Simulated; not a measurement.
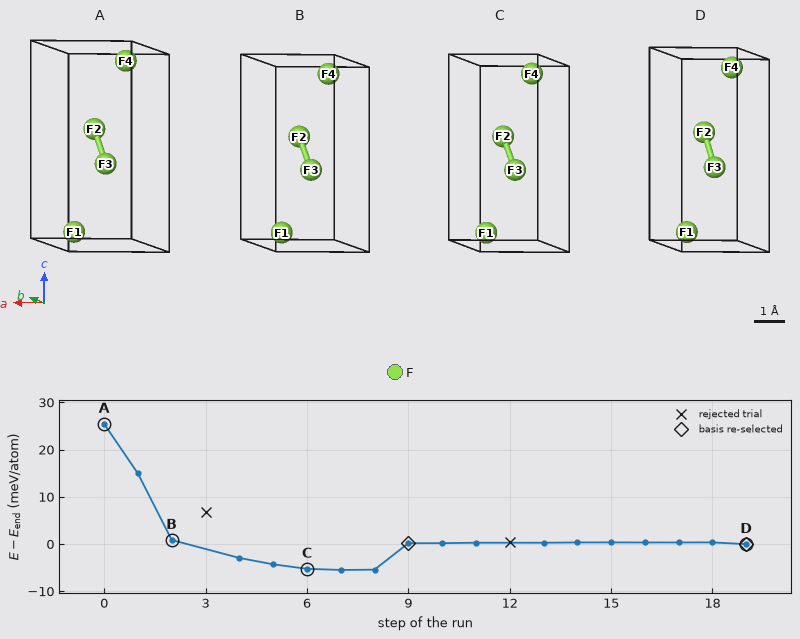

Frames of a relaxation of crystalline F (built on the database structure type), marked on the history of the run. A ball-and-stick model of the cell of the calculation, seen from a free direction.

All numbers below come from DFT, r2SCAN+rVV10, plane waves, PAW.

The input:
```yaml
crystal:
  lattice:
    - [2.860438544, -1.8232123519, 0.0]
    - [2.860438544, 1.8232123519, 0.0]
    - [0.0, 0.0, 6.7154610078]
  atoms:
    - { symbol: F, position: [0.9102544886, 0.0897455114, 0.0936222487] }
    - { symbol: F, position: [0.5897455114, 0.4102544886, 0.5936222487] }
    - { symbol: F, position: [0.4102544886, 0.5897455114, 0.4063777513] }
    - { symbol: F, position: [0.0897455114, 0.9102544886, 0.9063777513] }
kpoints:
  mp_grid: { grid: [8, 8, 4] }
hamiltonian:
  xc: r2scan
  dispersion: rvv10
scf:
  occupations: { method: fermi_dirac, width: 0.02 }
relax:
  f_tol: 0.005
  cell: {}
output:
  write_density: true
  write_potential: true
  elf: true
  volumetric_format: npy
```

Launched with:
```bash
dft run input.yaml --threads 2 --pin off --max-ram 2211MiB --backend cpu --events-out ev --progress --plain --runs-dir out
```

Describe the path.

Answer. The energy falls by 25.5 meV per atom in 15 accepted moves (19 points after the start). Largest force component: 0.55 eV/Å at the start, 0.0045 eV/Å at the end. The pressure goes from −2.33 to −0.01 GPa. The line search rejected the trial steps at points 3, 12 of the run, counted from 0. The SCF was repeated twice at an unchanged geometry on a basis and grid sized afresh for the cell, which shifted the energy by 5.6 meV per atom at most. The largest moves relative to the cell, 0.024 Å, are those of F1, F2, F3 and F4. F3 goes along [−2 2 −1]. The drawn cell changes as follows: a = b 3.392 → 2.951 Å (−13.0 %), c 6.715 → 6.545 Å (−2.5 %), γ 65.0° → 66.1°; the volume changes by −25.6 %. Near-neighbour distances that change, for instance: F1–F4 1.418 → 1.401 Å. The space group stays Cmce (No. 64). Energy changes below include the shifts from bases selected anew. From step 0 to 2: F atoms move most (0.04 Å), volume −19.3 %, energy −24.6 meV per atom. From step 2 to 6: volume −7.4 %, energy −6.1 meV per atom. From step 6 to 19: F atoms move most (0.03 Å), volume −0.4 %, energy +5.2 meV per atom.

Run time: the r2SCAN+rVV10 relaxation behind this (4 atoms in its input) needed 3.3 min of wall time on 2 threads of Arm Neoverse N1, with a peak memory of 0.64 GiB. The host was shared with other jobs. The program was a development build.
